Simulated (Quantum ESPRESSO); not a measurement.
**BN: single-point calculation (part 2 of 2)**

BN (2 atoms in the cell); Kohn-Sham DFT of a periodic cell, rev-vdW-DF2, PseudoDojo 0.4.1 SR PBE standard, no spin polarisation (Quantum ESPRESSO 7.5); cutoff 1142.88 eV, 13×13×13 k-mesh, fermi-dirac of 0.05 eV. The structure derives from a Materials Project entry. The volume is scaled by 1.04.

### What the program printed, continued
```
    -5.4335   0.3066   8.5334   8.5334  19.9541  20.8845  20.8845  25.0792
    33.0740

          k = 0.1088-0.0000 0.0000 (  1086 PWs)   bands (ev):

    -9.1189   9.8554   9.9189   9.9189  18.7084  19.6261  19.6261  20.5467
    33.1367

          k = 0.1632 0.0544-0.0544 (  1080 PWs)   bands (ev):

    -8.7991   8.4104   9.4505   9.8179  18.7184  20.0441  20.2868  21.4522
    31.6497

          k = 0.2176 0.1088-0.1088 (  1085 PWs)   bands (ev):

    -8.2176   6.3821   8.9649   9.4761  19.0837  20.3620  20.9534  22.6149
    30.9196

          k = 0.2720 0.1632-0.1632 (  1090 PWs)   bands (ev):

    -7.4058   4.2332   8.5708   9.0163  19.4874  20.6482  21.3779  23.5997
    31.0816

          k = 0.3264 0.2176-0.2176 (  1085 PWs)   bands (ev):

    -6.4416   2.2444   8.3272   8.5664  19.7904  20.7868  21.4886  24.4364
    31.7317

          k = 0.3807 0.2720-0.2720 (  1093 PWs)   bands (ev):

    -5.5426   0.7324   8.2079   8.2586  20.0141  20.7988  21.3922  25.0557
    32.2646

          k =-0.2720-0.3807 0.3807 (  1082 PWs)   bands (ev):

    -5.2299   0.2639   7.9893   8.3664  20.1920  20.7875  21.2247  25.2600
    32.5136

          k =-0.2176-0.3264 0.3264 (  1089 PWs)   bands (ev):

    -5.8105   1.1557   7.9387   8.6348  20.2569  20.8572  21.0374  24.9650
    32.5515

          k =-0.1632-0.2720 0.2720 (  1085 PWs)   bands (ev):

    -6.7718   2.8733   8.0689   9.0304  20.1447  20.7753  20.9756  24.2710
    32.4916

          k =-0.1088-0.2176 0.2176 (  1087 PWs)   bands (ev):

    -7.6991   4.9381   8.3765   9.4957  19.9150  20.3474  20.8867  23.3566
    32.4446

          k =-0.0544-0.1632 0.1632 (  1081 PWs)   bands (ev):

    -8.4394   7.0542   8.8432   9.9369  19.6046  19.7890  20.4611  22.3089
    32.7243

          k = 0.0000-0.1088 0.1088 (  1077 PWs)   bands (ev):

    -8.9358   8.8034   9.4879  10.2195  19.2561  19.3349  19.8860  21.2048
    33.4870

          k = 0.2176-0.0000 0.0000 (  1074 PWs)   bands (ev):

    -8.5722   8.5793   8.9007   8.9007  18.0860  21.0819  21.0819  21.5030
    29.8165

          k = 0.2720 0.0544-0.0544 (  1084 PWs)   bands (ev):

    -8.0825   6.9926   8.3630   8.7092  18.0206  21.4841  21.8976  22.2561
    29.0082

          k = 0.3264 0.1088-0.1088 (  1079 PWs)   bands (ev):

    -7.3545   5.0284   7.9461   8.3056  18.3632  21.8076  22.4724  22.7977
    29.2958

          k = 0.3807 0.1632-0.1632 (  1084 PWs)   bands (ev):

    -6.4476   3.0879   7.7085   7.7600  18.7587  22.0058  22.6785  23.4818
    30.0925

          k = 0.4351 0.2176-0.2176 (  1090 PWs)   bands (ev):

    -5.5178   1.4636   7.2291   7.6738  19.0814  21.9785  22.5746  24.5323
    30.6694

          k =-0.2176-0.4351 0.4351 (  1094 PWs)   bands (ev):

    -4.9671   0.6273   6.8150   7.8413  19.4231  21.8716  22.3003  25.3408
    30.9249

          k =-0.1632-0.3807 0.3807 (  1088 PWs)   bands (ev):

    -5.2669   1.0733   6.5807   8.1888  19.8559  21.7137  21.9413  25.2845
    31.3820

          k =-0.1088-0.3264 0.3264 (  1089 PWs)   bands (ev):

    -6.1329   2.4955   6.5700   8.6707  20.3318  21.4867  21.4882  24.4860
    31.9591

          k =-0.0544-0.2720 0.2720 (  1087 PWs)   bands (ev):

    -7.0720   4.3053   6.8374   9.2095  20.6168  20.8931  21.1707  23.5535
    31.6567

          k = 0.0000-0.2176 0.2176 (  1077 PWs)   bands (ev):

    -7.8677   5.9858   7.5549   9.6841  20.2405  20.2732  20.8627  22.8932
    32.2125

          k = 0.3264-0.0000 0.0000 (  1082 PWs)   bands (ev):

    -7.6882   6.9112   7.7729   7.7729  17.2715  21.6799  22.9074  22.9074
    28.1737

          k = 0.3807 0.0544-0.0544 (  1084 PWs)   bands (ev):

    -7.0549   5.5262   7.3115   7.3656  17.1466  21.5373  23.5676  23.7058
    28.4870

          k = 0.4351 0.1088-0.1088 (  1079 PWs)   bands (ev):

    -6.2313   3.8690   6.7577   7.0427  17.4672  21.8954  23.7731  24.1090
    29.3326

          k = 0.4895 0.1632-0.1632 (  1088 PWs)   bands (ev):

    -5.3362   2.3419   6.0493   6.9942  17.8811  22.8267  23.9089  24.1029
    29.8152

          k =-0.1632-0.4895 0.4895 (  1088 PWs)   bands (ev):

    -4.6636   1.3394   5.4335   7.1684  18.3189  23.3471  23.7966  24.7368
    29.5625

          k =-0.1088-0.4351 0.4351 (  1084 PWs)   bands (ev):

    -4.6770   1.3630   5.0321   7.5446  18.8627  23.2580  23.2878  25.4375
    29.5181

          k =-0.0544-0.3807 0.3807 (  1095 PWs)   bands (ev):

    -5.3616   2.3432   4.9605   8.0755  19.5336  22.5989  22.9430  24.7818
    30.6288

          k = 0.0000-0.3264 0.3264 (  1087 PWs)   bands (ev):

    -6.2545   3.5281   5.4893   8.6761  20.2334  21.7471  22.2058  23.9282
    31.7626

          k = 0.4351-0.0000 0.0000 (  1086 PWs)   bands (ev):

    -6.5245   5.0790   6.7979   6.7979  16.3251  20.7778  24.7765  24.7765
    28.5546

          k = 0.4895 0.0544-0.0544 (  1074 PWs)   bands (ev):

    -5.8076   3.9925   6.2133   6.4783  16.2197  20.5931  25.3535  25.4482
    29.2136

          k = 0.5439 0.1088-0.1088 (  1087 PWs)   bands (ev):

    -5.0051   2.9087   5.2819   6.3871  16.6415  21.1936  25.5110  25.6234
    29.6766

          k =-0.1088-0.5439 0.5439 (  1094 PWs)   bands (ev):

    -4.3404   2.1463   4.3172   6.5315  17.2214  22.5245  25.3481  25.5374
    29.2483

          k =-0.0544-0.4895 0.4895 (  1100 PWs)   bands (ev):

    -4.1690   2.0192   3.6464   6.8961  17.8784  23.9072  24.7075  25.6400
    28.3106

          k = 0.0000-0.4351 0.4351 (  1097 PWs)   bands (ev):

    -4.6093   2.2852   3.7565   7.4380  18.6562  23.7573  24.0845  25.3074
    28.8326

          k = 0.5439-0.0000 0.0000 (  1082 PWs)   bands (ev):

    -5.2224   3.2877   6.1006   6.1006  15.4419  19.9030  26.4086  26.4086
    29.5373

          k = 0.5983 0.0544-0.0544 (  1080 PWs)   bands (ev):

    -4.5778   2.5414   5.5022   5.9517  15.5025  19.9575  26.8088  26.8101
    29.9043

          k =-0.0544-0.5983 0.5983 (  1096 PWs)   bands (ev):

    -4.0658   2.1985   4.3992   6.0454  16.1567  20.8329  26.6162  26.8073
    29.6071

          k = 0.0000-0.5439 0.5439 (  1097 PWs)   bands (ev):

    -3.9140   2.4340   3.2713   6.3721  16.9826  22.4089  25.8819  26.4834
    28.6644

          k = 0.6527-0.0000 0.0000 (  1102 PWs)   bands (ev):

    -4.1762   1.9783   5.7398   5.7398  14.9112  19.4701  27.4218  27.4218
    30.2130

          k = 0.0000-0.6527 0.6527 (  1092 PWs)   bands (ev):

    -3.9770   1.8509   5.2683   5.7721  15.2359  19.7525  27.3509  27.4147
    30.1275

          k = 0.2176 0.1088 0.0000 (  1078 PWs)   bands (ev):

    -8.3938   7.4087   8.4958   9.6195  18.7156  20.6190  20.9690  22.1580
    30.3858

          k = 0.2720 0.1632-0.0544 (  1086 PWs)   bands (ev):

    -7.7379   5.6453   7.8050   9.2668  19.1286  20.9748  21.6140  22.8858
    30.0989

          k = 0.3264 0.2176-0.1088 (  1088 PWs)   bands (ev):

    -6.8745   3.6572   7.4192   8.7798  19.6085  21.0665  22.0138  23.6766
    30.5780

          k = 0.3807 0.2720-0.1632 (  1090 PWs)   bands (ev):

    -5.9142   1.8587   7.2368   8.3118  19.9611  20.8841  22.2249  24.6011
    31.1859

          k =-0.2720-0.3807 0.4895 (  1092 PWs)   bands (ev):

    -5.1595   0.6638   7.1977   8.0052  20.1879  20.6495  22.3081  25.2961
    31.3755

          k = 0.3264 0.1088 0.0000 (  1084 PWs)   bands (ev):

    -7.5195   5.9769   7.3917   8.4154  17.9470  21.9162  22.4572  22.8456
    28.7629

          k = 0.3807 0.1632-0.0544 (  1079 PWs)   bands (ev):

    -6.7397   4.3919   6.7488   7.9847  18.3311  22.2973  22.4488  23.6027
    29.3206

          k = 0.4351 0.2176-0.1088 (  1083 PWs)   bands (ev):

    -5.8273   2.7075   6.3977   7.5047  18.7770  22.1153  23.2003  24.0980
    29.9141

          k =-0.2176-0.4351 0.5439 (  1087 PWs)   bands (ev):

    -5.0007   1.3882   6.1204   7.2584  19.1452  21.8257  23.7811  24.8320
    29.9176

          k =-0.1632-0.3807 0.4895 (  1094 PWs)   bands (ev):

    -4.7252   0.9877   5.8548   7.3796  19.5350  21.5024  23.7603  25.4817
    29.7679

          k =-0.1088-0.3264 0.4351 (  1089 PWs)   bands (ev):

    -5.2507   1.7668   5.7225   7.7763  19.9986  21.1315  23.4941  24.9756
    30.2492

          k =-0.0544-0.2720 0.3807 (  1083 PWs)   bands (ev):

    -6.1451   3.2175   5.8602   8.3221  20.2365  20.8903  23.0314  23.9637
    30.4082

          k = 0.0000-0.2176 0.3264 (  1084 PWs)   bands (ev):

    -7.0264   4.6766   6.4991   8.8772  19.6789  21.1379  22.3912  23.1790
    30.0896

          k = 0.4351 0.1088 0.0000 (  1072 PWs)   bands (ev):

    -6.3744   4.5744   6.4345   7.0623  17.0480  21.3030  23.9204  24.7612
    28.9628

          k = 0.4895 0.1632-0.0544 (  1080 PWs)   bands (ev):

    -5.5485   3.3564   5.7576   6.6199  17.4679  21.6789  23.8801  25.4338
    29.5035

          k =-0.1632-0.4895 0.5983 (  1087 PWs)   bands (ev):

    -4.7432   2.2294   5.0846   6.4589  17.9993  22.6662  23.7778  25.6637
    29.3813

          k =-0.1088-0.4351 0.5439 (  1095 PWs)   bands (ev):

    -4.3080   1.6694   4.5056   6.6498  18.5407  22.9792  24.3976  25.7138
    28.5864

          k =-0.0544-0.3807 0.4895 (  1096 PWs)   bands (ev):

    -4.5666   1.9994   4.2333   7.0944  19.1659  22.4732  24.4682  25.6622
    28.6347

          k = 0.0000-0.3264 0.4351 (  1094 PWs)   bands (ev):

    -5.3071   2.7351   4.6071   7.6963  19.8756  21.6053  23.8767  24.7646
    29.8281

          k = 0.5439 0.1088 0.0000 (  1080 PWs)   bands (ev):

    -5.1066   3.1840   5.7475   5.9805  16.2158  20.5020  25.5358  26.4186
    29.6164

          k =-0.1088-0.5439 0.6527 (  1089 PWs)   bands (ev):

    -4.4150   2.5395   4.7902   5.8148  16.8103  21.1708  25.3684  26.7727
    29.5617

          k =-0.0544-0.4895 0.5983 (  1094 PWs)   bands (ev):

    -3.9889   2.3586   3.6810   6.0168  17.5532  22.5477  24.9766  26.5445
    28.7790

          k = 0.0000-0.4351 0.5439 (  1100 PWs)   bands (ev):

    -4.0619   2.4742   3.1849   6.4675  18.3257  23.5577  24.5906  26.1805
    27.9105

          k =-0.0544-0.5983 0.7071 (  1086 PWs)   bands (ev):

    -4.1089   2.1012   5.3794   5.4328  15.7207  20.1016  26.7391  27.3345
    29.9480

          k = 0.0000-0.5439 0.6527 (  1092 PWs)   bands (ev):

    -3.8888   2.1546   4.3694   5.5858  16.5689  21.0044  26.1887  27.1095
    29.4950

          k = 0.4351 0.2176 0.0000 (  1078 PWs)   bands (ev):

    -5.9447   3.6091   5.5798   7.4695  18.8742  22.0028  22.7383  24.7145
    29.5553

          k =-0.2176-0.4351 0.6527 (  1083 PWs)   bands (ev):

    -5.0895   2.5353   5.0245   6.8756  19.4418  21.7120  23.4919  25.4936
    29.3368

          k =-0.1632-0.3807 0.5983 (  1086 PWs)   bands (ev):

    -4.4536   1.6797   4.8907   6.4745  19.6933  21.5767  24.4540  25.9081
    28.5235

          k =-0.1632-0.4895 0.7071 (  1086 PWs)   bands (ev):

    -4.7931   2.8467   4.9223   5.9231  18.1260  21.9738  23.6546  26.4273
    29.2902

          k =-0.1088-0.4351 0.6527 (  1092 PWs)   bands (ev):

    -4.1746   2.4098   4.2626   5.5018  18.8709  22.7009  23.6166  26.5059
    28.6570

          k =-0.0544-0.3807 0.5983 (  1086 PWs)   bands (ev):

    -4.0024   2.3260   3.7908   5.6411  19.4433  22.5259  24.5368  25.9063
    28.1672

          k = 0.0000-0.3264 0.5439 (  1087 PWs)   bands (ev):

    -4.3897   2.4789   3.9823   6.1673  19.7853  21.9017  24.0376  26.3309
    28.2777

          k =-0.0544-0.4895 0.7071 (  1091 PWs)   bands (ev):

    -3.9497   2.4282   4.6012   4.8295  17.6909  21.7539  24.9418  26.8472
    29.2540

          k = 0.0000-0.4351 0.6527 (  1092 PWs)   bands (ev):

    -3.7966   2.6951   3.6013   5.0173  18.6677  22.9394  24.2211  26.0423
    28.8727

          k =-0.0544-0.3807 0.7071 (  1092 PWs)   bands (ev):

    -3.8111   2.8168   3.7387   4.6256  19.6694  22.9445  23.9654  25.4188
    28.7893

     the Fermi energy is    12.4336 ev

!    total energy              =     -26.85593786 Ry
     estimated scf accuracy    <          6.6E-11 Ry
     smearing contrib. (-TS)   =       0.00000000 Ry
     internal energy E=F+TS    =     -26.85593786 Ry

     The total energy is F=E-TS. E is the sum of the following terms:
     one-electron contribution =       4.11068077 Ry
     hartree contribution      =       3.67768754 Ry
     xc contribution           =      -8.72453215 Ry
     ewald contribution        =     -25.91977403 Ry

     convergence has been achieved in   8 iterations

     Forces acting on atoms (cartesian axes, Ry/au):

     atom    1 type  1   force =     0.00000000    0.00000000   -0.00000000
     atom    2 type  2   force =    -0.00000000   -0.00000000    0.00000000

     Total force =     0.000000     Total SCF correction =     0.000000

     Computing stress (Cartesian axis) and pressure

          total   stress  (Ry/bohr**3)                   (kbar)     P=     -145.05
  -0.00098603  -0.00000000  -0.00000000         -145.05       -0.00       -0.00
  -0.00000000  -0.00098603   0.00000000           -0.00     -145.05        0.00
  -0.00000000   0.00000000  -0.00098603           -0.00        0.00     -145.05

=------------------------------------------------------------------------------=
   JOB DONE.
=------------------------------------------------------------------------------=
```

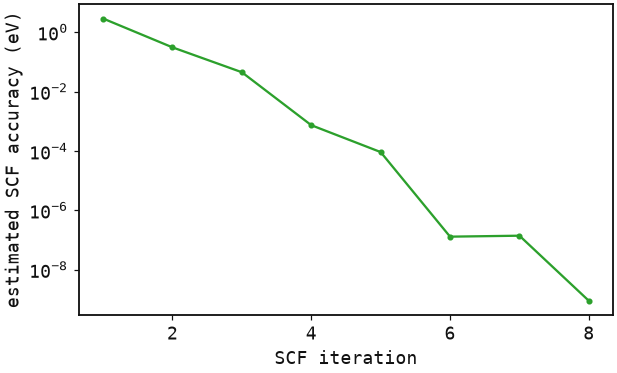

Convergence of the self-consistent field: estimated SCF accuracy against the iteration. The field takes 8 iterations in all.

This output came from the following input.

### Input
```
&CONTROL
  calculation = 'scf'
  prefix = 'pwscf'
  outdir = './tmp'
  pseudo_dir = './pseudo'
  tprnfor = .true.
  tstress = .true.
  disk_io = 'nowf'
/
&SYSTEM
  ibrav = 0
  nat = 2
  ntyp = 2
  ecutwfc = 84
  nbnd = 9
  input_dft = 'vdw-df2-b86r'
  occupations = 'smearing'
  smearing = 'fd'
  degauss = 0.00367493
/
&ELECTRONS
  conv_thr = 4d-10
  electron_maxstep = 120
  mixing_beta = 0.5
/
ATOMIC_SPECIES
N     14.0070 N.upf
B     10.8100 B.upf
CELL_PARAMETERS angstrom
   0.0000000000    1.8368590123    1.8368590123
   1.8368590123    0.0000000000    1.8368590123
   1.8368590123    1.8368590123    0.0000000000
ATOMIC_POSITIONS crystal
N      0.2500000000    0.2500000000    0.2500000000
B      0.0000000000    0.0000000000    0.0000000000
K_POINTS automatic
13 13 13 0 0 0
```

Run as:
```bash
OMP_NUM_THREADS=1 pw.x -in pw.in > pw.out
```

### Results in brief

- outcome: converged
- space group (tolerance 0.01 Å): F-43m (216)
- electrons treated: 8
- free energy: −365.3936 eV
- Fermi energy: 12.434 eV
- gap on the k-point mesh: 4.55 eV
- pressure: −14.50 GPa
- largest force (length of the vector): under 0.001 eV/Å
- hardware: 1 thread of Intel Xeon @ 2.50GHz (Skylake/Cascade Lake), 16 GiB of memory available, shared host
- wall time: 89 s
- peak memory: 0.07 GiB

### Notes

The record of the run, not the program, notes: potentials made for another functional. Points of doubt noted for this run: potentials made for another functional. The cell is under a tension of 14.5 GPa at this level, so it is not at its equilibrium volume.
